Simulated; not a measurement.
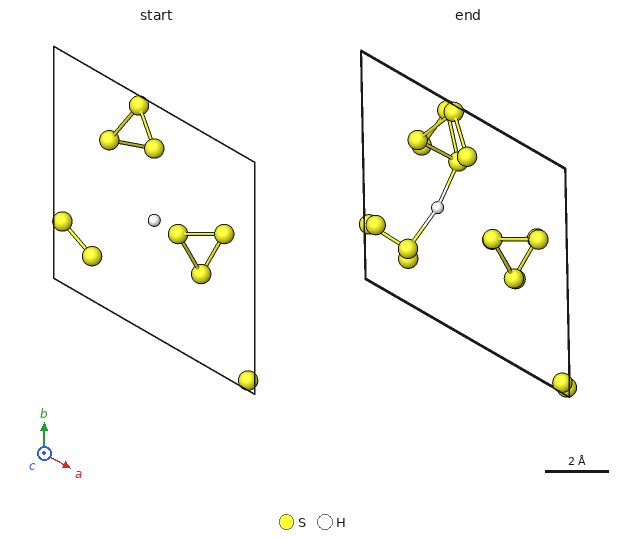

The structure of a crystal of HS$_{18}$ (set up in C2) (coarse preliminary run) before (left) and after (right) a relaxation, at one scale.

The picture is a ball-and-stick view of the cell of the calculation (origin shifted), seen along the c axis.

Case: 1 H put on empty site 1 of 2 host cells, relaxed.

Theory: DFT PBE+D3(BJ), scalar-relativistic, plane waves, PAW. Settings: plane-wave cutoff 420 eV; k-point mesh 3 × 3 × 2; occupations gaussian; smearing width 0.1 eV; no spin polarisation; cell and atoms relaxed; force threshold 0.0325 eV/Å; at most 70 steps.

Summarise the run.

Over 12 accepted moves (13 points after the start) the energy falls by 48.2 meV per atom. Largest force component: 0.43 eV/Å at the start, 0.02 eV/Å at the end. Pressure: 0.15 GPa at the start and −0.02 GPa at the end. At 1 point the geometry stayed and the basis and grid were re-selected for the new cell (energy shift of less than 0.05 meV per atom at most each time). The H atom moves most relative to the cell: 1.04 Å along −a. By element the largest moves are H 1.04 Å, S 0.37 Å. The volume changes by +0.7 %, with a 7.464 → 7.588 Å (+1.7 %), b 7.464 → 7.338 Å (−1.7 %), c 8.759 → 8.927 Å (+1.9 %), α 90.0° → 90.4°, γ 120.0° → 121.1°. Among the contacts that change: H–S 2.331 → 1.637 Å, S–S 2.071 → 2.452 Å, S–S 2.071 → 1.990 Å, S–S 2.071 → 2.103 Å. New near contacts form: H–S (2.33 → 1.64 Å). Bond angles that change, for instance: S–S–S 104.2° → 100.4°, S–S–S 104.2° → 101.5°, S–S–S 104.2° → 106.9°. The space group stays C2 (No. 5). The run took 3.5 min on 2 threads of Arm Neoverse V1, with other jobs on the host, peak memory 0.73 GiB.
